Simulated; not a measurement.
# Geometry relaxation, with input and output: W₁₆CS₃₂ (part 4 of 4)

W₁₆CS₃₂ (defect cell, 49 atoms in the cell); DFT PBE+D3(BJ), scalar-relativistic, plane waves, PAW, no spin polarisation; cutoff 420 eV, 2×2×2 k-mesh, Gaussian smearing of 0.01 eV. The structure derives from a Materials Project entry. It belongs to a series of runs on one base structure; here: C interstitial, charge +0, atoms relaxed at the host's cell.

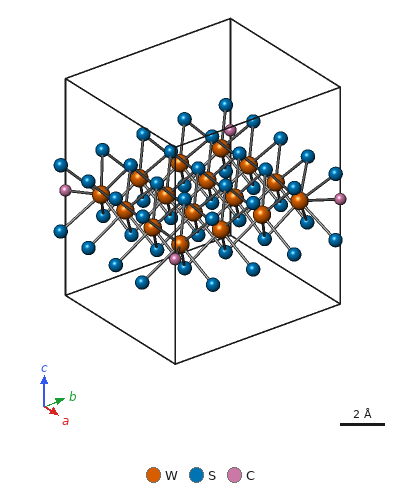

Figure 1. The geometry at step 4 of the log (ball-and-stick view of the cell of the calculation, with the vacuum cut short, seen slightly off an axis; bonded neighbours outside the cell are drawn too).

## Trajectory as extended XYZ, continued
```
49
Lattice="12.6389 0.0000 0.0000 -6.3194 -10.9456 0.0000 0.0000 0.0000 -16.9395" Properties=species:S:1:pos:R:3:forces:R:3 step=2 energy=-195322.68172
W     7.8842   -6.3928   -0.0063    0.0621   0.3666   0.0341
W    -1.5785   -6.3857    0.0007   -0.1273   0.0735   0.0134
W     9.4784   -3.6315   -0.0063   -0.2865  -0.2371   0.0341
W     1.5785   -6.3857    0.0007    0.1273   0.0735   0.0134
W     0.0000   -3.6525    0.0003    0.0000  -0.0826  -0.0806
W    10.8974   -1.0054    0.0685    0.2310   0.1334  -0.9301
W     4.7547   -6.3928   -0.0063   -0.0621   0.3666   0.0341
W     3.1605   -3.6315   -0.0063    0.2865  -0.2371   0.0341
W     1.7415   -1.0054    0.0685   -0.2310   0.1334  -0.9301
W     6.3194   -8.9347    0.0685    0.0000  -0.2668  -0.9301
W     6.3194   -3.6485   -0.0022    0.0000   0.0000   0.0093
W     4.7252   -0.9213   -0.0063    0.3486  -0.1295   0.0341
W    -3.1563   -9.1193    0.0003    0.0715   0.0413  -0.0806
W     7.9136   -0.9213   -0.0063   -0.3486  -0.1295   0.0341
W     0.0000   -9.1197    0.0007    0.0000  -0.1470   0.0134
W     3.1563   -9.1193    0.0003   -0.0715   0.0413  -0.0806
S    -3.1609   -7.2969   -1.5761    0.0570  -0.0731   0.0209
S     0.0000   -7.2971   -1.5766    0.0000   0.0000   0.0288
S    -1.5806   -4.5597   -1.5761    0.0918  -0.0128   0.0209
S     3.1609   -7.2969   -1.5761   -0.0570  -0.0731   0.0209
S     1.5806   -4.5597   -1.5761   -0.0918  -0.0128   0.0209
S     0.0000   -1.8228   -1.5486    0.0000   0.0761   0.2864
S     6.3194   -7.2253   -1.6577    0.0000  -0.4135   0.3470
S     4.7377   -4.5617   -1.5748   -0.0143  -0.0083   0.0261
S     3.2219   -1.8601   -1.6577   -0.3581   0.2067   0.3470
S    -4.7409  -10.0342   -1.5486   -0.0659  -0.0380   0.2864
S     7.9012   -4.5617   -1.5748    0.0143  -0.0083   0.0261
S     6.3194   -1.8221   -1.5748    0.0000   0.0165   0.0261
S    -1.5803  -10.0346   -1.5761   -0.0348   0.0859   0.0209
S     9.4170   -1.8601   -1.6577    0.3581   0.2067   0.3470
S     1.5803  -10.0346   -1.5761    0.0348   0.0859   0.0209
S     4.7409  -10.0342   -1.5486    0.0659  -0.0380   0.2864
S    -3.1644   -7.2937  -15.3650    0.0366  -0.0008   0.0157
S     0.0000   -7.2971  -15.3616    0.0000   0.0000  -0.0282
S    -1.5851   -4.5583  -15.3650    0.0190  -0.0313   0.0157
S     3.1644   -7.2937  -15.3650   -0.0366  -0.0008   0.0157
S     1.5851   -4.5583  -15.3650   -0.0190  -0.0313   0.0157
S     0.0000   -1.8354  -15.3565    0.0000  -0.9423   0.8985
S     6.3194   -7.2220  -15.3053    0.0000   0.4954   0.4931
S     4.7377   -4.5617  -15.3700   -0.0252  -0.0146  -0.0837
S     3.2247   -1.8618  -15.3053    0.4290  -0.2477   0.4931
S    -4.7299  -10.0279  -15.3565    0.8161   0.4712   0.8985
S     7.9011   -4.5617  -15.3700    0.0252  -0.0146  -0.0837
S     6.3194   -1.8221  -15.3700    0.0000   0.0291  -0.0837
S    -1.5793  -10.0392  -15.3650    0.0176   0.0321   0.0157
S     9.4142   -1.8618  -15.3053   -0.4290  -0.2477   0.4931
S     1.5793  -10.0392  -15.3650   -0.0176   0.0321   0.0157
S     4.7299  -10.0279  -15.3565   -0.8161   0.4712   0.8985
C     0.0000    0.0000  -16.3681    0.0000   0.0000  -3.3456
49
Lattice="12.6389 0.0000 0.0000 -6.3194 -10.9456 0.0000 0.0000 0.0000 -16.9395" Properties=species:S:1:pos:R:3:forces:R:3 step=3 energy=-195323.31872
W     7.8882   -6.3706   -0.0011   -0.0200   0.0716   0.0128
W    -1.5842   -6.3824    0.0060   -0.0226   0.0130   0.0020
W     9.4612   -3.6461   -0.0011   -0.0720  -0.0185   0.0128
W     1.5842   -6.3824    0.0060    0.0226   0.0130   0.0020
W     0.0000   -3.6657    0.0030    0.0000  -0.0147   0.0855
W    10.8683   -1.0222    0.0496    0.8829   0.5097  -0.2923
W     4.7507   -6.3706   -0.0011    0.0200   0.0716   0.0128
W     3.1776   -3.6461   -0.0011    0.0720  -0.0185   0.0128
W     1.7706   -1.0222    0.0496   -0.8829   0.5097  -0.2923
W     6.3194   -8.9011    0.0496    0.0000  -1.0194  -0.2923
W     6.3194   -3.6485    0.0004    0.0000   0.0000  -0.0177
W     4.7464   -0.9289   -0.0011    0.0520  -0.0531   0.0128
W    -3.1449   -9.1128    0.0030    0.0128   0.0074   0.0855
W     7.8925   -0.9289   -0.0011   -0.0520  -0.0531   0.0128
W     0.0000   -9.1263    0.0060    0.0000  -0.0260   0.0020
W     3.1449   -9.1128    0.0030   -0.0128   0.0074   0.0855
S    -3.1597   -7.2940   -1.5715    0.0312  -0.0235  -0.0090
S     0.0000   -7.2971   -1.5649    0.0000   0.0000  -0.0182
S    -1.5825   -4.5622   -1.5715    0.0360  -0.0153  -0.0090
S     3.1597   -7.2940   -1.5715   -0.0312  -0.0235  -0.0090
S     1.5825   -4.5622   -1.5715   -0.0360  -0.0153  -0.0090
S     0.0000   -1.8290   -1.5340    0.0000  -0.0278   0.1096
S     6.3194   -7.2211   -1.6472    0.0000  -0.1172   0.1645
S     4.7447   -4.5577   -1.5810   -0.0356  -0.0206   0.0203
S     3.2255   -1.8622   -1.6472   -0.1015   0.0586   0.1645
S    -4.7354  -10.0311   -1.5340    0.0240   0.0139   0.1096
S     7.8942   -4.5577   -1.5810    0.0356  -0.0206   0.0203
S     6.3194   -1.8302   -1.5810    0.0000   0.0412   0.0203
S    -1.5772  -10.0350   -1.5715   -0.0048   0.0388  -0.0090
S     9.4134   -1.8622   -1.6472    0.1015   0.0586   0.1645
S     1.5772  -10.0350   -1.5715    0.0048   0.0388  -0.0090
S     4.7354  -10.0311   -1.5340   -0.0240   0.0139   0.1096
S    -3.1644   -7.2879  -15.3592    0.0279  -0.0222  -0.0093
S     0.0000   -7.2971  -15.3632    0.0000   0.0000   0.0190
S    -1.5901   -4.5612  -15.3592    0.0332  -0.0130  -0.0093
S     3.1644   -7.2879  -15.3592   -0.0279  -0.0222  -0.0093
S     1.5901   -4.5612  -15.3592   -0.0332  -0.0130  -0.0093
S     0.0000   -1.8467  -15.3608    0.0000  -0.6579   0.5460
S     6.3194   -7.1845  -15.2914    0.0000   0.1229   0.2215
S     4.7457   -4.5571  -15.3581   -0.0464  -0.0268  -0.0752
S     3.2572   -1.8805  -15.2914    0.1065  -0.0615   0.2215
S    -4.7202  -10.0222  -15.3608    0.5697   0.3289   0.5460
S     7.8932   -4.5571  -15.3581    0.0464  -0.0268  -0.0752
S     6.3194   -1.8313  -15.3581    0.0000   0.0536  -0.0752
S    -1.5743  -10.0421  -15.3592   -0.0053   0.0353  -0.0093
S     9.3817   -1.8805  -15.2914   -0.1065  -0.0615   0.2215
S     1.5743  -10.0421  -15.3592    0.0053   0.0353  -0.0093
S     4.7202  -10.0222  -15.3608   -0.5697   0.3289   0.5460
C     0.0000    0.0000  -16.5637    0.0000   0.0000  -2.2952
49
Lattice="12.6389 0.0000 0.0000 -6.3194 -10.9456 0.0000 0.0000 0.0000 -16.9395" Properties=species:S:1:pos:R:3:forces:R:3 step=4 energy=-195323.73928
W     7.8890   -6.3689    0.0027    0.0054  -0.0560   0.0013
W    -1.5843   -6.3824    0.0077    0.0157  -0.0091  -0.0071
W     9.4601   -3.6476    0.0027    0.0512   0.0233   0.0013
W     1.5843   -6.3824    0.0077   -0.0157  -0.0091  -0.0071
W     0.0000   -3.6762    0.0095    0.0000  -0.0247   0.0915
W    10.8823   -1.0142    0.0390    0.3292   0.1901   0.1644
W     4.7499   -6.3689    0.0027   -0.0054  -0.0560   0.0013
W     3.1788   -3.6476    0.0027   -0.0512   0.0233   0.0013
W     1.7566   -1.0142    0.0390   -0.3292   0.1901   0.1644
W     6.3194   -8.9172    0.0390    0.0000  -0.3802   0.1644
W     6.3194   -3.6485   -0.0012    0.0000   0.0000  -0.0091
W     4.7483   -0.9291    0.0027   -0.0458   0.0327   0.0013
W    -3.1357   -9.1075    0.0095    0.0214   0.0123   0.0915
W     7.8906   -0.9291    0.0027    0.0458   0.0327   0.0013
W     0.0000   -9.1264    0.0077    0.0000   0.0182  -0.0071
W     3.1357   -9.1075    0.0095   -0.0214   0.0123   0.0915
S    -3.1567   -7.2949   -1.5700   -0.0158   0.0265  -0.0041
S     0.0000   -7.2971   -1.5644    0.0000   0.0000  -0.0048
S    -1.5802   -4.5643   -1.5700   -0.0309   0.0004  -0.0041
S     3.1567   -7.2949   -1.5700    0.0158   0.0265  -0.0041
S     1.5802   -4.5643   -1.5700    0.0309   0.0004  -0.0041
S     0.0000   -1.8426   -1.5304    0.0000  -0.0849  -0.0296
S     6.3194   -7.2333   -1.6331    0.0000   0.0733   0.0214
S     4.7413   -4.5596   -1.5791    0.0003   0.0002  -0.0141
S     3.2150   -1.8562   -1.6331    0.0635  -0.0367   0.0214
S    -4.7237  -10.0243   -1.5304    0.0735   0.0424  -0.0296
S     7.8975   -4.5596   -1.5791   -0.0003   0.0002  -0.0141
S     6.3194   -1.8263   -1.5791    0.0000  -0.0004  -0.0141
S    -1.5765  -10.0319   -1.5700    0.0151  -0.0269  -0.0041
S     9.4239   -1.8562   -1.6331   -0.0635  -0.0367   0.0214
S     1.5765  -10.0319   -1.5700   -0.0151  -0.0269  -0.0041
S     4.7237  -10.0243   -1.5304   -0.0735   0.0424  -0.0296
S    -3.1608   -7.2864  -15.3554    0.0143   0.0192  -0.0153
S     0.0000   -7.2971  -15.3609    0.0000   0.0000   0.0124
S    -1.5896   -4.5651  -15.3554   -0.0095  -0.0220  -0.0153
S     3.1608   -7.2864  -15.3554   -0.0143   0.0192  -0.0153
S     1.5896   -4.5651  -15.3554    0.0095  -0.0220  -0.0153
S     0.0000   -1.8824  -15.3376    0.0000  -0.1021   0.0946
S     6.3194   -7.1850  -15.2828    0.0000  -0.0673  -0.0083
S     4.7439   -4.5582  -15.3606    0.0105   0.0061   0.0073
S     3.2567   -1.8803  -15.2828   -0.0582   0.0336  -0.0083
S    -4.6892  -10.0044  -15.3376    0.0884   0.0510   0.0946
S     7.8950   -4.5582  -15.3606   -0.0105   0.0061   0.0073
S     6.3194   -1.8292  -15.3606    0.0000  -0.0122   0.0073
S    -1.5712  -10.0397  -15.3554    0.0238   0.0028  -0.0153
S     9.3821   -1.8803  -15.2828    0.0582   0.0336  -0.0083
S     1.5712  -10.0397  -15.3554   -0.0238   0.0028  -0.0153
S     4.6892  -10.0044  -15.3376   -0.0884   0.0510   0.0946
C     0.0000    0.0000  -16.7586    0.0000   0.0000  -0.8470
49
Lattice="12.6389 0.0000 0.0000 -6.3194 -10.9456 0.0000 0.0000 0.0000 -16.9395" Properties=species:S:1:pos:R:3:forces:R:3 step=5 energy=-195323.81571
W     7.8901   -6.3725    0.0144   -0.0059   0.0054  -0.0067
W    -1.5822   -6.3836    0.0161   -0.0078   0.0045  -0.0114
W     9.4637   -3.6468    0.0144   -0.0077   0.0024  -0.0067
W     1.5822   -6.3836    0.0161    0.0078   0.0045  -0.0114
W     0.0000   -3.6816    0.0161    0.0000  -0.0054  -0.0015
W    10.8926   -1.0082    0.0166   -0.0582  -0.0336   0.0048
W     4.7488   -6.3725    0.0144    0.0059   0.0054  -0.0067
W     3.1751   -3.6468    0.0144    0.0077   0.0024  -0.0067
W     1.7463   -1.0082    0.0166    0.0582  -0.0336   0.0048
W     6.3194   -8.9291    0.0166    0.0000   0.0672   0.0048
W     6.3194   -3.6485    0.0114    0.0000   0.0000  -0.0067
W     4.7458   -0.9264    0.0144    0.0017  -0.0079  -0.0067
W    -3.1311   -9.1048    0.0161    0.0046   0.0027  -0.0015
W     7.8931   -0.9264    0.0144   -0.0017  -0.0079  -0.0067
W     0.0000   -9.1240    0.0161    0.0000  -0.0090  -0.0114
W     3.1311   -9.1048    0.0161   -0.0046   0.0027  -0.0015
S    -3.1561   -7.2890   -1.5621   -0.0085   0.0026   0.0036
S     0.0000   -7.2971   -1.5586    0.0000   0.0000   0.0133
S    -1.5850   -4.5679   -1.5621   -0.0066   0.0061   0.0036
S     3.1561   -7.2890   -1.5621    0.0085   0.0026   0.0036
S     1.5850   -4.5679   -1.5621    0.0066   0.0061   0.0036
S     0.0000   -1.8695   -1.5529    0.0000  -0.0346  -0.0323
S     6.3194   -7.2161   -1.6269    0.0000   0.0036   0.0037
S     4.7407   -4.5600   -1.5654    0.0046   0.0026   0.0043
S     3.2298   -1.8647   -1.6269    0.0031  -0.0018   0.0037
S    -4.7004  -10.0108   -1.5529    0.0300   0.0173  -0.0323
S     7.8982   -4.5600   -1.5654   -0.0046   0.0026   0.0043
S     6.3194   -1.8255   -1.5654    0.0000  -0.0053   0.0043
S    -1.5710  -10.0343   -1.5621   -0.0020  -0.0087   0.0036
S     9.4090   -1.8647   -1.6269   -0.0031  -0.0018   0.0037
S     1.5710  -10.0343   -1.5621    0.0020  -0.0087   0.0036
S     4.7004  -10.0108   -1.5529   -0.0300   0.0173  -0.0323
S    -3.1578   -7.2871  -15.3464   -0.0015  -0.0080  -0.0003
S     0.0000   -7.2971  -15.3498    0.0000   0.0000   0.0046
S    -1.5875   -4.5673  -15.3464    0.0062   0.0053  -0.0003
S     3.1578   -7.2871  -15.3464    0.0015  -0.0080  -0.0003
S     1.5875   -4.5673  -15.3464   -0.0062   0.0053  -0.0003
S     0.0000   -1.8709  -15.3537    0.0000  -0.0293   0.0423
S     6.3194   -7.2132  -15.2821    0.0000  -0.0042  -0.0103
S     4.7437   -4.5583  -15.3489   -0.0070  -0.0040   0.0113
S     3.2324   -1.8662  -15.2821   -0.0037   0.0021  -0.0103
S    -4.6992  -10.0101  -15.3537    0.0254   0.0147   0.0423
S     7.8952   -4.5583  -15.3489    0.0070  -0.0040   0.0113
S     6.3194   -1.8290  -15.3489    0.0000   0.0080   0.0113
S    -1.5703  -10.0368  -15.3464   -0.0077   0.0027  -0.0003
S     9.4065   -1.8662  -15.2821    0.0037   0.0021  -0.0103
S     1.5703  -10.0368  -15.3464    0.0077   0.0027  -0.0003
S     4.6992  -10.0101  -15.3537   -0.0254   0.0147   0.0423
C     0.0000    0.0000  -16.9186    0.0000   0.0000  -0.0214
49
Lattice="12.6389 0.0000 0.0000 -6.3194 -10.9456 0.0000 0.0000 0.0000 -16.9395" Properties=species:S:1:pos:R:3:forces:R:3 step=6 energy=-195323.81657
W     7.8895   -6.3715    0.0152    0.0004  -0.0025  -0.0005
W    -1.5831   -6.3831    0.0151    0.0018  -0.0010   0.0036
W     9.4626   -3.6468    0.0152    0.0024   0.0009  -0.0005
W     1.5831   -6.3831    0.0151   -0.0018  -0.0010   0.0036
W     0.0000   -3.6821    0.0152    0.0000  -0.0016   0.0029
W    10.8911   -1.0091    0.0152    0.0165   0.0095   0.0040
W     4.7494   -6.3715    0.0152   -0.0004  -0.0025  -0.0005
W     3.1763   -3.6468    0.0152   -0.0024   0.0009  -0.0005
W     1.7478   -1.0091    0.0152   -0.0165   0.0095   0.0040
W     6.3194   -8.9274    0.0152    0.0000  -0.0191   0.0040
W     6.3194   -3.6485    0.0158    0.0000   0.0000  -0.0115
W     4.7463   -0.9273    0.0152   -0.0019   0.0016  -0.0005
W    -3.1307   -9.1045    0.0152    0.0014   0.0008   0.0029
W     7.8926   -0.9273    0.0152    0.0019   0.0016  -0.0005
W     0.0000   -9.1250    0.0151    0.0000   0.0021   0.0036
W     3.1307   -9.1045    0.0152   -0.0014   0.0008   0.0029
S    -3.1577   -7.2878   -1.5621    0.0010  -0.0005  -0.0008
S     0.0000   -7.2971   -1.5578    0.0000   0.0000  -0.0063
S    -1.5869   -4.5670   -1.5621    0.0009  -0.0006  -0.0008
S     3.1577   -7.2878   -1.5621   -0.0010  -0.0005  -0.0008
S     1.5869   -4.5670   -1.5621   -0.0009  -0.0006  -0.0008
S     0.0000   -1.8733   -1.5568    0.0000   0.0040   0.0073
S     6.3194   -7.2139   -1.6269    0.0000  -0.0008   0.0029
S     4.7427   -4.5589   -1.5634    0.0006   0.0004   0.0036
S     3.2317   -1.8658   -1.6269   -0.0007   0.0004   0.0029
S    -4.6971  -10.0089   -1.5568   -0.0034  -0.0020   0.0073
S     7.8962   -4.5589   -1.5634   -0.0006   0.0004   0.0036
S     6.3194   -1.8278   -1.5634    0.0000  -0.0007   0.0036
S    -1.5708  -10.0364   -1.5621    0.0001   0.0011  -0.0008
S     9.4071   -1.8658   -1.6269    0.0007   0.0004   0.0029
S     1.5708  -10.0364   -1.5621   -0.0001   0.0011  -0.0008
S     4.6971  -10.0089   -1.5568    0.0034  -0.0020   0.0073
S    -3.1576   -7.2878  -15.3469    0.0003   0.0001  -0.0015
S     0.0000   -7.2971  -15.3511    0.0000   0.0000   0.0008
S    -1.5868   -4.5671  -15.3469    0.0001  -0.0004  -0.0015
S     3.1576   -7.2878  -15.3469   -0.0003   0.0001  -0.0015
S     1.5868   -4.5671  -15.3469   -0.0001  -0.0004  -0.0015
S     0.0000   -1.8734  -15.3518    0.0000   0.0036  -0.0117
S     6.3194   -7.2136  -15.2824    0.0000  -0.0035  -0.0011
S     4.7423   -4.5591  -15.3455    0.0006   0.0004   0.0005
S     3.2320   -1.8660  -15.2824   -0.0030   0.0018  -0.0011
S    -4.6970  -10.0089  -15.3518   -0.0031  -0.0018  -0.0117
S     7.8966   -4.5591  -15.3455   -0.0006   0.0004   0.0005
S     6.3194   -1.8274  -15.3455    0.0000  -0.0007   0.0005
S    -1.5708  -10.0363  -15.3469    0.0003   0.0002  -0.0015
S     9.4069   -1.8660  -15.2824    0.0030   0.0018  -0.0011
S     1.5708  -10.0363  -15.3469   -0.0003   0.0002  -0.0015
S     4.6970  -10.0089  -15.3518    0.0031  -0.0018  -0.0117
C     0.0000    0.0000  -16.9237    0.0000   0.0000  -0.0023
```

## Key numbers

| quantity | value |
| --- | --- |
| outcome | converged |
| electrons treated | 420 |
| free energy | −195323.8166 eV |
| Fermi energy | 1.506 eV |
| gap on the k-point mesh | 1.89 eV |
| final volume | 2343.40 Å³ |
| largest force (length of the vector) at the end | 0.019 eV/Å |
| hardware | 4 threads of Arm Neoverse V2, 24 GiB of memory available, shared host |
| wall time | 7.4 min (CPU time 29 min) |
| peak memory | 8.1 GiB |

Spin–orbit coupling is left out, which matters for W.
